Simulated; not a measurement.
**Energy of TlS along an even scaling of the cell**

System: TlS (Pm-3m, 2 atoms in the cell).
Method: Kohn-Sham DFT of a periodic cell, PBE, built-in PAW, no spin polarisation.

The 7 runs differ only in the geometry, by an even scaling of the cell at fixed fractional positions. The structure derives from a Materials Project entry.

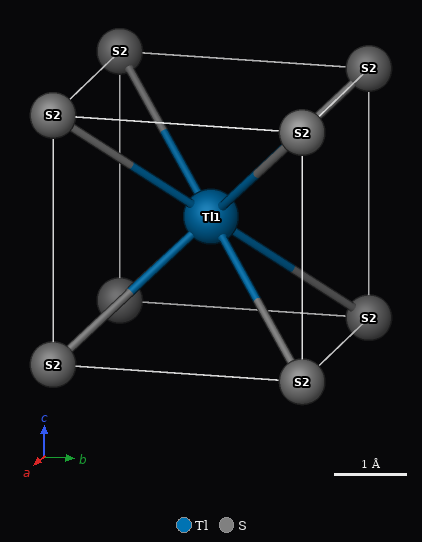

Figure 1. The structure of run 4 (ball-and-stick view of the cell of the calculation, seen slightly off an axis; atoms are numbered from 1 in the order of the input).

### Input of run 4
```yaml
crystal:
  lattice:
    - [3.595635, 0.0, 0.0]
    - [0.0, 3.595635, 0.0]
    - [0.0, 0.0, 3.595635]
  atoms:
    - { symbol: Tl, position: [0.5, 0.5, 0.5] }
    - { symbol: S, position: [0.0, 0.0, 0.0] }
hamiltonian:
  xc: pbe
  pseudopotentials: { kind: paw }
kpoints:
  mp_grid: { grid: [7, 7, 7] }
scf:
  occupations: { method: fermi_dirac, width: 0.05 }
output:
  forces: true
  stress: true
  eigenvalues: true
```

Command:
```bash
dft run input.yaml --threads 2 --pin off --max-ram 5120MiB --backend cpu --events-out ev --progress --plain --runs-dir out
```

Lattice vectors (Å) and fractional positions of run 4:
```
   3.595635    0.000000    0.000000
   0.000000    3.595635    0.000000
   0.000000    0.000000    3.595635
Tl  0.500000  0.500000  0.500000
S   0.000000  0.000000  0.000000
```

Run 2 differs from it as follows:
```diff
-    - [3.595635, 0.0, 0.0]
-    - [0.0, 3.595635, 0.0]
-    - [0.0, 0.0, 3.595635]
+    - [3.5470393808, 0.0, 0.0]
+    - [0.0, 3.5470393808, 0.0]
+    - [0.0, 0.0, 3.5470393808]
```

### Results, with one run withheld

```csv
run,volume per atom (Å³),"free energy per atom, from the lowest run given (meV)",pressure (GPa)
1,21.849,15.42,3.53
2,22.314,?,?
3,22.778,2.00,1.19
4,23.243,0.00,0.22
5,23.708,0.64,−0.65
6,24.173,3.64,−1.41
7,24.638,8.72,−2.08
```

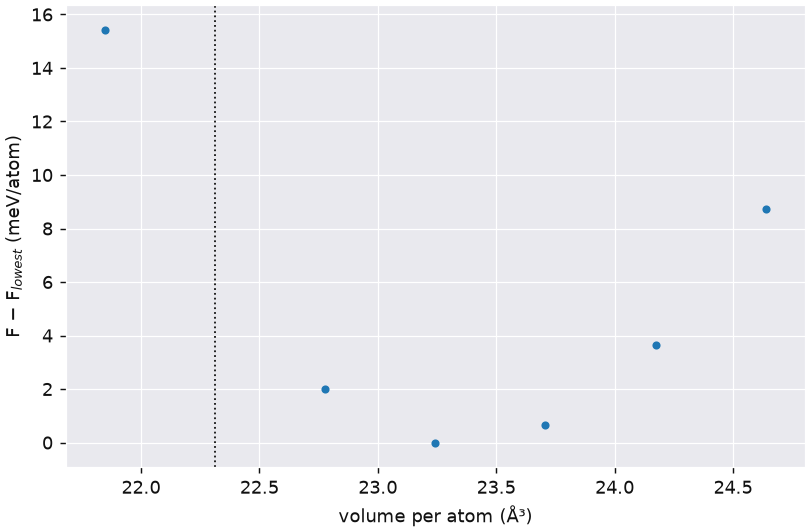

Figure 2. Free energy per atom of the runs given; the dotted line marks run 2.

What should run 2 give?

A cubic polynomial in V^(−2/3) (the Birch–Murnaghan form), fitted to the 6 runs given, misses them by at most 0.01 meV per atom. With x = V^(−2/3) − 0.12235 Å⁻², it reads F = −0.080119 − 41.733 x + 4.8818e+05 x² + 2.3644e+06 x³ (meV per atom). At run 2 it gives 7.01 meV per atom, and the run itself gives 7.01. The slope of the fit gives a pressure −dF/dV of 2.29 GPa there, and the run prints 2.29 GPa. The fit has its minimum at 23.354 Å³ per atom, where V d²F/dV² gives 44.6 GPa: the bulk modulus at this level, since symmetry fixes the shape and the positions.

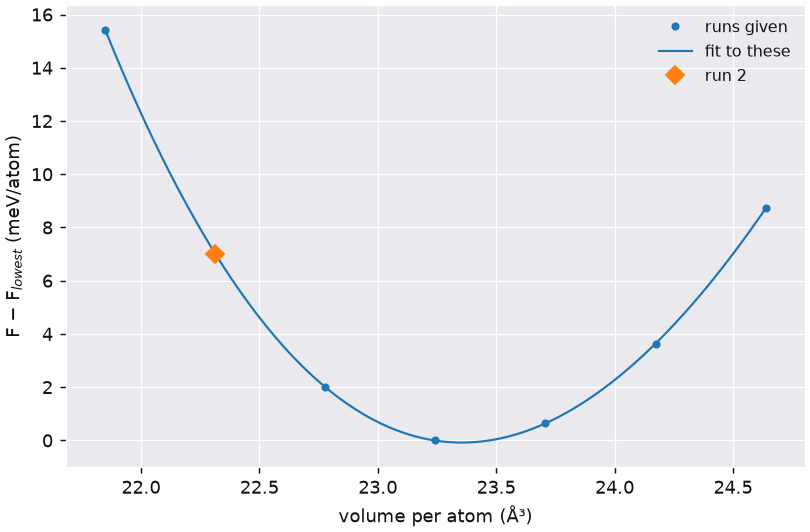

Figure 3. The fit and the withheld run.

### Output, shortened to warnings, some set-up lines, iterations and results (run 2)
```
Basis set: ecut = 420 eV, 895 PW (Γ), exchange–correlation on 48×48×48 points (8 copies of the dense FFT grid, shifted against one another)
Symmetry: 48 space group operations
k-points: 20 of 343
Initial density: superposition of atomic densities (neutral atoms: chi_scale 0, normalization atom), corrected by the library's trained network
[...]
SCF iter   1: F=—  HF=-12346.131381 eV  |F-HF|=—  |Δ(HF+E_count)|=         —  Δρ=2.43e-3  dr2=4.51e-3  ethr=1.77e-3  ⟨swp⟩=5.7  Hψ=1593  notcnv=0
SCF iter   2: F=—  HF=-12346.129713 eV  |F-HF|=—  |Δ(HF+E_count)|=   1.67e-3  Δρ=1.64e-3  dr2=2.37e-3  ethr=2.37e-5  ⟨swp⟩=1.6  Hψ=477  notcnv=0
SCF iter   3: F=—  HF=-12346.129195 eV  |F-HF|=—  |Δ(HF+E_count)|=   5.18e-4  Δρ=7.52e-4  dr2=2.67e-4  ethr=1.25e-5  ⟨swp⟩=2.7  Hψ=452  notcnv=0
SCF iter   4: F=—  HF=-12346.129090 eV  |F-HF|=—  |Δ(HF+E_count)|=   1.05e-4  Δρ=2.13e-4  dr2=2.57e-5  ethr=1.40e-6  ⟨swp⟩=2.1  Hψ=406  notcnv=0
SCF iter   5: F=—  HF=-12346.129179 eV  |F-HF|=—  |Δ(HF+E_count)|=   8.88e-5  Δρ=3.51e-5  dr2=2.41e-7  ethr=1.35e-7  ⟨swp⟩=2.0  Hψ=471  notcnv=0
SCF iter   6: F=-12346.129179 eV  HF=-12346.129179 eV  |F-HF|=1.27e-8  |Δ(HF+E_count)|=   2.19e-7  Δρ=7.00e-6  dr2=2.18e-8  ethr=5.26e-10  ⟨swp⟩=5.2  Hψ=1338  notcnv=0
SCF 1 converged in 6 iterations: F = -12346.129179 eV  dr2 = 2.18e-8
SCF converged after 6 iterations
Free energy (F): -12346.129179 eV
Harris-Foulkes:  -12346.129179 eV  (|F-HF|=1.27e-8)
Internal energy: -12346.118361 eV  (E = F + TS)
E sigma→0 (E₀):  -12346.123770 eV
Entropy (-TS):   -0.010818 eV (-5.409 meV/atom)
Fermi energy:    8.826650 eV
--- Per-component energies (eV) ---
  E_band       = 20.656172
  E_kinetic    = 440.373881
  E_local      = -953.689690  (includes V_loc(G=0)·N_el)
  E_nonlocal   = 346.781222
  E_hartree    = 347.719561
  E_xc         = -326.710378
  E_vxc        = -228.167305  (∫ρ·V_xc dr)
  E_paw        = -10766.027504  (= ΣΔE_a)
  E_vpaw       = -280.086141  (= ΣTr[D̂ρ^β])
  E_aug_tail   = 0.000035  (compensation charges beyond the density's cutoff)
  E_ewald      = -1434.565489
  E_smearing   = -0.010818  (= −TS)
  E_closure    = -0.000000  (closes the sum)
  Σ components = -12346.129179   (vs F -12346.129179, Δ=0.00e0)
--- Forces (eV/Å), atoms counted from 1 ---
  atom   1  Tl     0.00000000     0.00000000    -0.00000000
  atom   2  S     -0.00000000    -0.00000000     0.00000000
  max |Σ_I F_I| component: 3.21e-29 eV/Å
--- Stress (GPa, compression-positive) ---
        2.287406       0.000000       0.000000
       -0.000000       2.287406       0.000000
        0.000000       0.000000       2.287406
  P = ⅓ Tr σ = 2.2874 GPa (22.874 kbar)
```

Notes: Spin–orbit coupling is left out, which matters for Tl. The cell holds an odd number of electrons but the run has no spin polarisation.

Cost: 7 timed runs behind this (PBE single point; inputs of 2 atoms) took 0.46 to 0.57 s of wall time each (median 0.52 s), on 2 threads of Intel Xeon Platinum 8488C (Sapphire Rapids). The hosts were shared with other jobs. The program was a development build.
